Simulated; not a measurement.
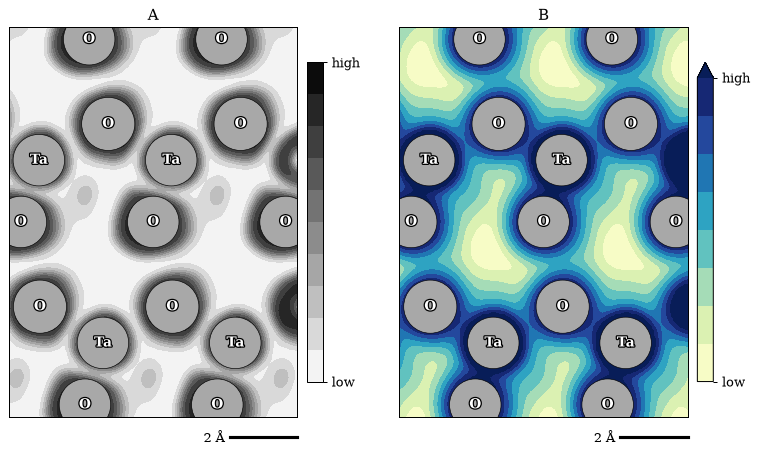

Ta2O5: 2 fields on the (101̄) plane of the calculation cell, with unlabelled colour scales. Grey discs cover the atomic cores.

Space group C2; a cell that goes back to a database of computed crystals (as listed there, or changed since), not necessarily the ambient phase.

The calculation used DFT PBEsol, scalar-relativistic, plane waves, PAW.

> The panels show electron localisation function and valence pseudo-density in some order. Assign them.

Panel A: electron localisation function. Panel B: valence pseudo-density. From the grid: Ta–O (1.90 Å): the density is about 1.2 e/Å³ at the midpoint; the ELF peaks at about 0.80 in the valence shell of O, 0.6 Å from its nucleus, and drops to about 0.30 between the two atoms: no localised pair shows between them.

Run time: the PBEsol single point behind this (14 atoms in its input) needed 23 s of wall time on 2 threads of Intel Xeon Platinum 8488C (Sapphire Rapids), with a peak memory of 0.7 GiB. The host was shared, and the program was a development build.
